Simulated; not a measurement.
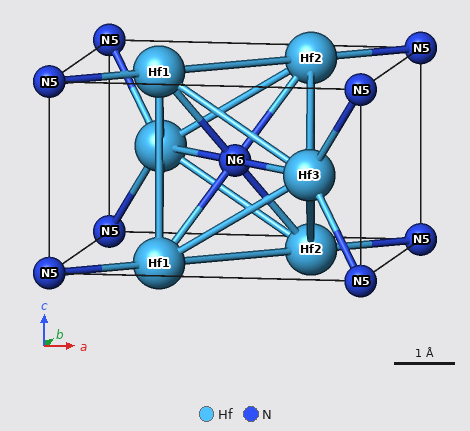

*The input geometry (ball-and-stick view of the cell of the calculation, seen slightly off an axis; atoms are numbered from 1 in the order of the input).*

Near neighbours in the crystal (not all of them lie inside the picture): Hf has 11 Hf at 3.06 to 3.23 Å and 3 N at 2.21 to 2.22 Å; N has 6 Hf at 2.21 to 2.22 Å.

Band-structure calculation, with input and output: Hf$_{2}$N

The run: band-structure calculation of Hf$_{2}$N (P4₂/mnm, 6 atoms in the cell). Method and program: DFT PBEsol, scalar-relativistic, plane waves, PAW, no spin polarisation.

The structure derives from a Materials Project entry. Figures and captions count atoms from 1; the log counts them from 0 in places.

**Input**
```yaml
crystal:
  lattice:
    - [5.2955389254, 0.0, 0.0]
    - [0.0, 5.2955389254, 0.0]
    - [0.0, 0.0, 3.2274489825]
  atoms:
    - { symbol: Hf, position: [0.2954633019, 0.2954633019, 0.0] }
    - { symbol: Hf, position: [0.7045366981, 0.7045366981, 0.0] }
    - { symbol: Hf, position: [0.7954633019, 0.2045366981, 0.5] }
    - { symbol: Hf, position: [0.2045366981, 0.7954633019, 0.5] }
    - { symbol: "N", position: [0.0, 0.0, 0.0] }
    - { symbol: "N", position: [0.5, 0.5, 0.5] }
basis:
  ecutwfc: 420
kpoints:
  mp_grid: { grid: [8, 8, 12] }
  band_path:
    path:
      - [[0.0, 0.0, 0.0], [0.0, 0.5, 0.0], [0.5, 0.5, 0.0], [0.0, 0.0, 0.0], [0.0, 0.0, 0.5], [0.0, 0.5, 0.5], [0.5, 0.5, 0.5], [0.0, 0.0, 0.5]]
      - [[0.0, 0.5, 0.0], [0.0, 0.5, 0.5]]
      - [[0.5, 0.5, 0.0], [0.5, 0.5, 0.5]]
    npoints: 14
hamiltonian:
  xc: pbesol
scf:
  occupations: { method: gaussian, width: 0.1 }
  n_extra_bands: 15
output:
  forces: true
  stress: true
  eigenvalues: true
  populations: true
  dos: { projected: true, de: 0.02, nscf_kmesh: { grid: [12, 12, 18] } }
  bader: true
  write_density: true
  write_potential: true
  elf: true
  volumetric_format: npy
```

Launch command:
```bash
dft run input.yaml --threads 1 --pin off --max-ram 2560MiB --backend cpu --events-out ev --progress --plain --runs-dir out
```

**The program's output**
```
scf.n_extra_bands = 15 over 57 filled bands (N_el = 114.0): the run solves 72 bands
Engine: dft, x86_64-unknown-linux-gnu
Pseudopotentials: kind: paw
Pseudopotential: Hf, paw, valence charge 26, recommended cutoff 420 eV (normal), Hf.paw
Pseudopotential: N, paw, valence charge 5, recommended cutoff 420 eV (normal), N.paw
Functional definition: PBEsol
  exchange = pbesol_x
  correlation = pbesol_c
Crystal: 6 atoms, lattice volume = 90.506 Å³
Basis set: ecut = 420 eV, 1795 PW (Γ), exchange–correlation on 72×72×48 points (8 copies of the dense FFT grid, shifted against one another)
Bands: 72, of which v1, the nominal top of the filled ones, is band 57 counted from 1 (56 counted from 0)
Symmetry: 16 space group operations
Space group: P42/mnm (ITA 136), of the structure as read, at distance tolerance 4.5e-5 Å
k-points: 105 of 768
Non-local potential: Hf, projectors of the file, l = 0: 3, l = 1: 2, l = 2: 2, l = 3: 3
Non-local potential: N, projectors of the file, l = 0: 2, l = 1: 2, l = 2: 1
PAW form: soft (Blöchl's): semilocal exchange-correlation on the pseudo side does not see the compensation charge
PAW frozen core: Hf, regenerated for the run's functional, and the local potential with it (the file was generated under x = pbe(κ = 0.804, μ = 0.2195149727645171), c = pbe(β = 0.06672455060314922))
PAW frozen core: N, regenerated for the run's functional, and the local potential with it (the file was generated under x = pbe(κ = 0.804, μ = 0.2195149727645171), c = pbe(β = 0.06672455060314922))
PAW one-centre angular grid: Hf, 590 points (default); XC on 64 Gauss nodes
PAW one-centre angular grid: N, 110 points (default); XC on 64 Gauss nodes
Initial density: superposition of atomic densities (neutral atoms: chi_scale 0, normalization atom), corrected by the library's trained network
Initial wavefunctions: pseudopotential atomic-orbital guess
Functional: x = pbesol(κ = 0.804, μ = 0.12345679012345678), c = pbesol(β = 0.046)
SCF iter   1: F=—  HF=-63157.100860 eV  |F-HF|=—  |Δ(HF+E_count)|=         —  Δρ=6.58e-3  dr2=1.89e-2  ethr=1.77e-3  ⟨swp⟩=4.8  Hψ=22256  notcnv=0  defer=160
preconditioner: auto → Kerker (q_TF=auto, 2.835 Å⁻¹)  [metal: Δε(μ)=0.037 eV  Ē_g=18.418 eV  σ=0.100 eV  W_gap=0.20  n_scr=38 (ndim 8)  ℏωp=40.2 eV  f_vac=0.000  D(μ)=2.54/eV (n_scr^D=10)]
SCF iter   2: F=—  HF=-63157.099679 eV  |F-HF|=—  |Δ(HF+E_count)|=   1.18e-3  Δρ=4.05e-3  dr2=7.75e-3  ethr=1.66e-5  ⟨swp⟩=2.0  Hψ=9912  notcnv=0  defer=378
SCF iter   3: F=—  HF=-63157.099453 eV  |F-HF|=—  |Δ(HF+E_count)|=   2.26e-4  Δρ=8.58e-4  dr2=5.40e-4  ethr=6.80e-6  ⟨swp⟩=2.4  Hψ=11730  notcnv=0  defer=378
SCF iter   4: F=—  HF=-63157.099033 eV  |F-HF|=—  |Δ(HF+E_count)|=   4.19e-4  Δρ=3.72e-4  dr2=9.13e-5  ethr=4.74e-7  ⟨swp⟩=2.0  Hψ=12709  notcnv=0  defer=378
SCF iter   5: F=—  HF=-63157.098998 eV  |F-HF|=—  |Δ(HF+E_count)|=   3.54e-5  Δρ=1.63e-4  dr2=1.77e-5  ethr=8.01e-8  ⟨swp⟩=2.1  Hψ=11341  notcnv=0  defer=378
SCF iter   6: F=—  HF=-63157.098996 eV  |F-HF|=—  |Δ(HF+E_count)|=   1.94e-6  Δρ=3.50e-5  dr2=1.52e-6  ethr=1.55e-8  ⟨swp⟩=2.0  Hψ=10930  notcnv=0  defer=378
SCF iter   7: F=—  HF=-63157.098996 eV  |F-HF|=—  |Δ(HF+E_count)|=   3.06e-7  Δρ=9.66e-6  dr2=1.28e-7  ethr=1.34e-9  ⟨swp⟩=2.1  Hψ=11186  notcnv=0  defer=378
SCF iter   8: F=-63157.098996 eV  HF=-63157.098996 eV  |F-HF|=1.06e-8  |Δ(HF+E_count)|=   4.64e-8  Δρ=3.00e-6  dr2=1.40e-8  ethr=8.77e-11  ⟨swp⟩=13.4  Hψ=55201  notcnv=0
SCF 1 converged in 8 iterations: F = -63157.098996 eV  dr2 = 1.40e-8
  greatest PAW one-centre occupation: 0.998 electrons in one spin orbital (limit 2), on the Hf atom at site 3 (counted from 0), in its partial waves of l = 3
```

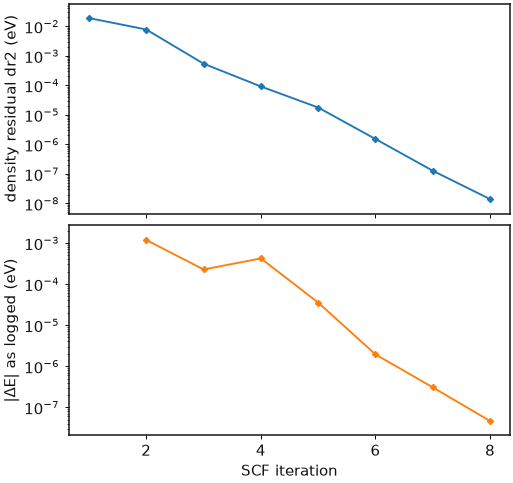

*Convergence of the self-consistent field: density residual dr2 and size of the energy change against the SCF iteration.*

The residual falls at every step.

```
NSCF: frozen V_eff on 129 k-points
NSCF: frozen V_eff on 280 k-points
SCF converged after 8 iterations
Free energy (F): -63157.098996 eV
Harris-Foulkes:  -63157.098996 eV  (|F-HF|=1.06e-8)
Internal energy: -63157.086270 eV  (E = F + TS)
E sigma→0 (E₀):  -63157.092633 eV
Entropy (-TS):   -0.012726 eV (-2.121 meV/atom)
Fermi energy:    21.191867 eV
--- Per-component energies (eV) ---
  E_band       = 411.380198
  E_kinetic    = 1963.690466
  E_local      = -19854.173597  (includes V_loc(G=0)·N_el)
  E_nonlocal   = -4862.532722
  E_hartree    = 9372.716794
  E_xc         = -1313.248659
  E_vxc        = -1220.721325  (∫ρ·V_xc dr)
  E_paw        = -27474.242141  (= ΣΔE_a)
  E_vpaw       = 5639.681994  (= ΣTr[D̂ρ^β])
  E_aug_tail   = 0.000184  (compensation charges beyond the density's cutoff)
  E_ewald      = -20994.357157
  E_core_change = 5.060564  (= ΣΔE_core)
  E_smearing   = -0.012726  (= −TS)
  E_closure    = -0.000000  (closes the sum)
  Σ components = -63157.098996   (vs F -63157.098996, Δ=0.00e0)
--- Forces (eV/Å), atoms counted from 1 ---
  atom   1  Hf    -0.00342441    -0.00342441     0.00000000
  atom   2  Hf     0.00342441     0.00342441     0.00000000
  atom   3  Hf    -0.00342441     0.00342441     0.00000000
  atom   4  Hf     0.00342441    -0.00342441     0.00000000
  atom   5  N     -0.00000000    -0.00000000     0.00000000
  atom   6  N     -0.00000000     0.00000000     0.00000000
  max |Σ_I F_I| component: 1.39e-17 eV/Å
--- Stress (GPa, compression-positive) ---
       -0.027299       0.000000       0.000000
        0.000000      -0.027299       0.000000
        0.000000       0.000000      -0.001493
  P = ⅓ Tr σ = -0.0187 GPa (-0.187 kbar)
--- Band table (eV; the first three rows and the last of 105) ---
  k-point 0: bands = ["-40.4405", "-40.3719", "-40.3719", "-40.3419", "-9.9673", "-9.4496", "-9.3852", "-9.3852", "-9.1511", "-8.9953", "-8.9056", "-8.9056", "-8.7792", "-8.7792", "-8.7761", "-8.7407", "4.9553", "6.7867", "9.6005", "9.6066", "9.6066", "9.6255", "9.6383", "9.6497", "9.6497", "9.6515", "9.6515", "9.6544", "9.6597", "9.6608", "9.6631", "9.6633", "9.6633", "9.6786", "9.6808", "9.6808", "9.6913", "9.6917", "9.6917", "9.6938", "9.6989", "9.7180", "9.7186", "9.7293", "9.7293", "9.7633", "14.3623", "14.3623", "15.6083", "16.3873", "16.6550", "16.6550", "17.7104", "19.0209", "21.0814", "21.9666", "22.2198", "22.3224", "22.3224", "22.7594", "22.9548", "22.9548", "23.9559", "24.3254", "24.4696", "24.4696", "27.3765", "27.3765", "27.9120", "27.9379", "27.9379", "27.9623"]
  k-point 1: bands = ["-40.4376", "-40.3708", "-40.3708", "-40.3424", "-9.9491", "-9.4355", "-9.3724", "-9.3724", "-9.1726", "-9.0078", "-8.9353", "-8.9353", "-8.8144", "-8.7853", "-8.7853", "-8.7505", "5.0144", "6.7769", "9.6035", "9.6100", "9.6100", "9.6282", "9.6375", "9.6444", "9.6444", "9.6518", "9.6518", "9.6559", "9.6566", "9.6587", "9.6648", "9.6680", "9.6680", "9.6789", "9.6789", "9.6817", "9.6895", "9.6934", "9.6934", "9.6944", "9.7019", "9.7160", "9.7178", "9.7265", "9.7265", "9.7604", "14.4887", "14.4887", "15.3753", "16.6594", "16.6594", "16.6597", "17.5624", "19.1513", "20.9846", "21.6965", "21.6965", "21.7306", "22.3767", "22.9467", "23.5157", "23.5157", "24.0871", "24.4174", "24.4174", "24.5571", "27.4639", "27.4639", "27.6248", "27.8547", "27.8547", "27.9027"]
  k-point 2: bands = ["-40.4296", "-40.3676", "-40.3676", "-40.3441", "-9.8970", "-9.3946", "-9.3353", "-9.3353", "-9.2287", "-9.0493", "-9.0138", "-9.0138", "-8.9147", "-8.8056", "-8.8056", "-8.7796", "5.1772", "6.7408", "9.6124", "9.6193", "9.6193", "9.6353", "9.6353", "9.6358", "9.6363", "9.6500", "9.6537", "9.6537", "9.6540", "9.6620", "9.6699", "9.6707", "9.6707", "9.6791", "9.6791", "9.6841", "9.6845", "9.6961", "9.6964", "9.6964", "9.7006", "9.7156", "9.7195", "9.7195", "9.7219", "9.7516", "14.8334", "14.8334", "15.0221", "16.6657", "16.6657", "17.1677", "17.1827", "19.4961", "20.7341", "20.9188", "20.9188", "21.2854", "22.6587", "23.4726", "24.1398", "24.1398", "24.2685", "24.2685", "24.3517", "25.2203", "27.1829", "27.6048", "27.6048", "27.6553", "27.7805", "27.7805"]
  k-point 104: bands = ["-40.3723", "-40.3723", "-40.3562", "-40.3562", "-9.7935", "-9.7935", "-9.5451", "-9.5451", "-9.0417", "-9.0417", "-9.0067", "-9.0067", "-8.9983", "-8.9983", "-8.8594", "-8.8594", "6.0746", "6.0746", "9.6313", "9.6313", "9.6500", "9.6500", "9.6507", "9.6507", "9.6532", "9.6532", "9.6554", "9.6554", "9.6554", "9.6554", "9.6693", "9.6693", "9.6799", "9.6799", "9.6809", "9.6809", "9.6866", "9.6866", "9.6965", "9.6965", "9.6985", "9.6985", "9.7002", "9.7002", "9.7330", "9.7330", "15.4300", "15.4300", "15.7202", "15.7202", "16.2238", "16.2238", "19.4788", "19.4788", "20.3075", "20.3075", "20.6320", "20.6320", "22.4867", "22.4867", "24.1206", "24.1206", "25.8480", "25.8480", "26.9601", "26.9601", "27.5245", "27.5245", "28.0265", "28.0265", "28.8865", "28.8865"]
--- Löwdin populations: 6 sites ---
  site symbol       q [e]
     0     Hf     25.6394
     1     Hf     25.6394
     2     Hf     25.6394
     3     Hf     25.6394
     4      N      5.5573
     5      N      5.5573
  spilling = 0.002875 (of n_electrons = 114.000000)
--- Bader charges: 6 sites ---
  site symbol  charge [e]  shift [e]
     0     Hf      0.9659     0.0015
     1     Hf      0.9658     0.0015
     2     Hf      0.9658     0.0015
     3     Hf      0.9658     0.0015
     4      N     -1.9317     0.0030
     5      N     -1.9317     0.0030
  estimated error of the sums over rays = 5.7e-4 e
```

**File populations.tsv**
```
# site	symbol	l	j	q
# orbitals = lowdin
# n_electrons = 114.000000
# spilling = 0.002875
0	Hf	0_5S	-	1.952418
0	Hf	0_6S	-	0.630852
0	Hf	1_5P	-	5.979722
0	Hf	2_5D	-	3.084534
0	Hf	3_4F	-	13.991895
1	Hf	0_5S	-	1.952418
1	Hf	0_6S	-	0.630852
1	Hf	1_5P	-	5.979722
1	Hf	2_5D	-	3.084534
1	Hf	3_4F	-	13.991895
2	Hf	0_5S	-	1.952418
2	Hf	0_6S	-	0.630852
2	Hf	1_5P	-	5.979722
2	Hf	2_5D	-	3.084534
2	Hf	3_4F	-	13.991895
3	Hf	0_5S	-	1.952418
3	Hf	0_6S	-	0.630852
3	Hf	1_5P	-	5.979722
3	Hf	2_5D	-	3.084534
3	Hf	3_4F	-	13.991895
4	N	0_2S	-	1.427886
4	N	1_2P	-	4.129378
5	N	0_2S	-	1.427886
5	N	1_2P	-	4.129378
```

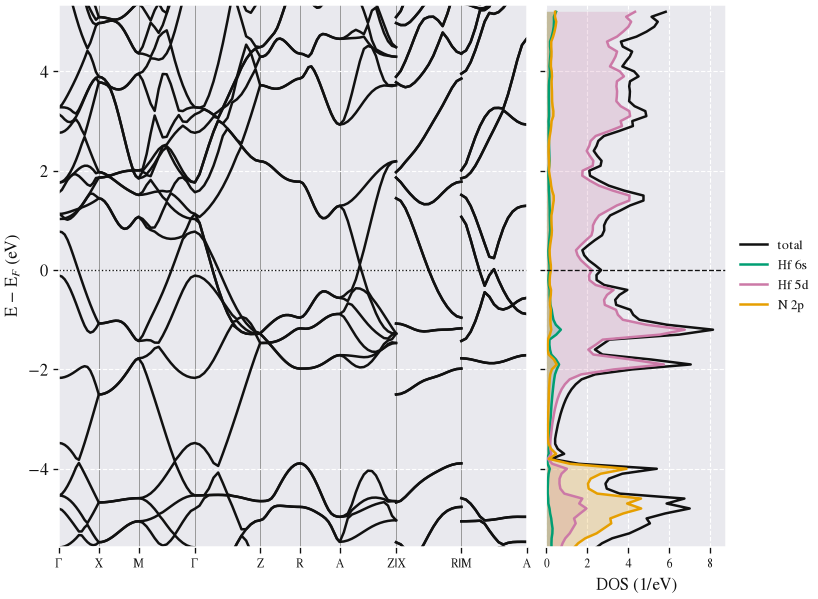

*Band structure along Γ–X–M–Γ–Z–R–A–Z|X–R|M–A and density of states (projected on Löwdin-orthogonalised atomic shells), with energies from the Fermi level.*

Bands cross the Fermi level: a metal at this level of theory.

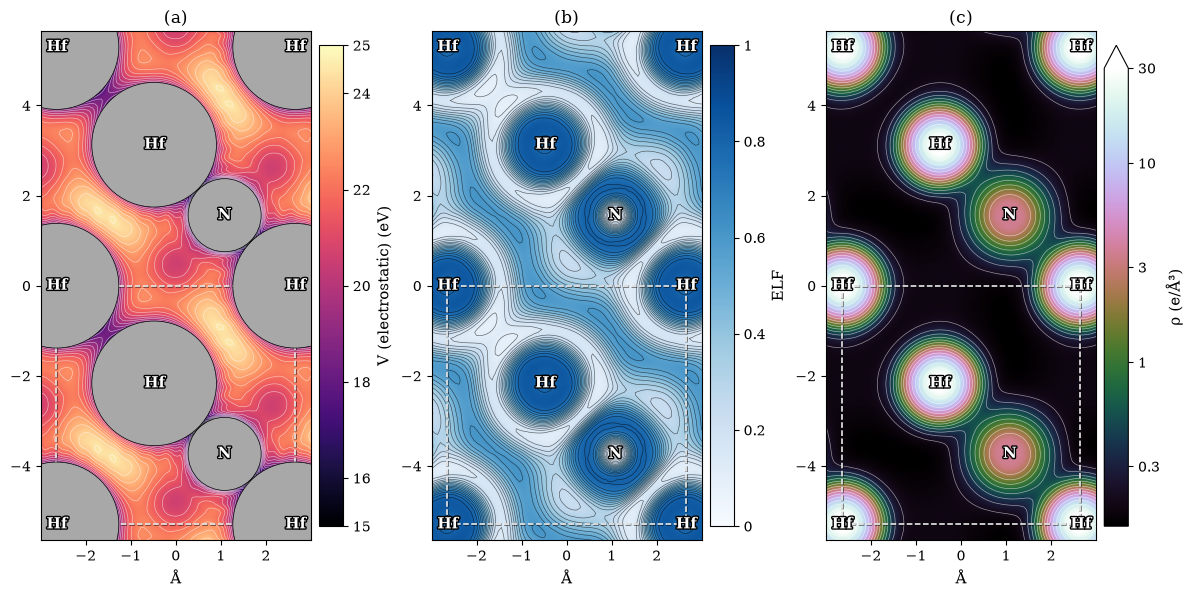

*(a) electrostatic potential energy of an electron; (b) electron localisation function; (c) valence electron density on the (001) plane of the conventional cell. Grey discs, where drawn, cover atomic cores.*

Atoms in the plane: Hf and N. Hf–N (2.21 Å): the density is about 0.58 e/Å³ at the midpoint; the ELF peaks at about 0.80 in the valence shell of N, 0.6 Å from its nucleus, and drops to about 0.15 between the two atoms (a polar contact without a shared pair, in a metal). Hf–Hf (3.06 Å): ρ is about 0.19 e/Å³ halfway; the ELF is about 0.10 at the midpoint (no shared electron pair). Away from the nuclei the density in this plane falls to 0.15 e/Å³ at its lowest. 5. The strong features right at Hf lie inside the PAW spheres (semicore, d or f shells) and say nothing about bonding. Outside the cores the potential energy rises away from the atoms and is highest about 1.9 Å from the nearest atoms; outside the discs it spans about 9 eV, and its zero is arbitrary. The fields are those of the smooth PAW valence density.

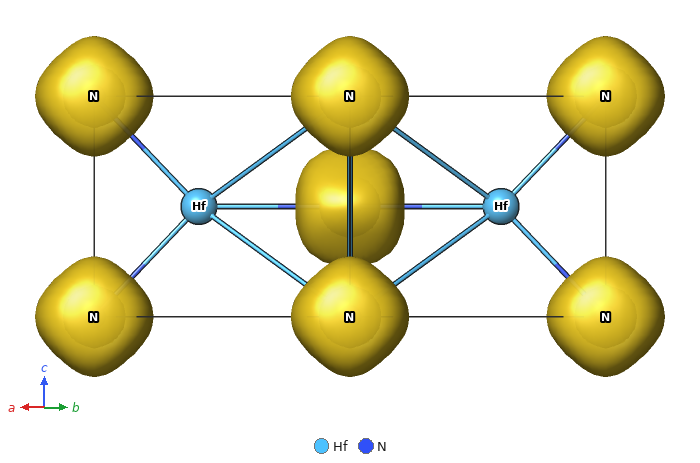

*Isosurface of the ELF at 0.7 (yellow), seen along [110]. Only the valence region is drawn (cores and ρ < 0.01 e/Å³ removed). Sticks mark near contacts. The outline is the cell set on symmetry axes.*

Values along some short contacts: Hf–N (2.21 Å): the ELF peaks at about 0.80 in the valence shell of N, 0.6 Å from its nucleus, and drops to about 0.15 between the two atoms (a polar contact without a shared pair, in a metal). Hf–Hf (3.06 Å): the ELF is about 0.10 at the midpoint (no shared electron pair).

**Key numbers**

| quantity | value |
| --- | --- |
| outcome | converged |
| space group (tolerance 0.01 Å) | P4₂/mnm (136) |
| electrons treated | 114 |
| free energy | −63157.0990 eV |
| Fermi energy | 21.192 eV |
| gap on the k-point mesh | none (metallic) |
| pressure | −0.02 GPa |
| largest force (length of the vector) | 0.005 eV/Å |
| hardware | 1 thread of Intel Xeon @ 2.50GHz (Skylake/Cascade Lake), 192 GiB of memory available, shared host |
| wall time | 3.8 min |
| peak memory | 1.2 GiB |

**Notes**

Spin–orbit coupling is left out, which matters for Hf.
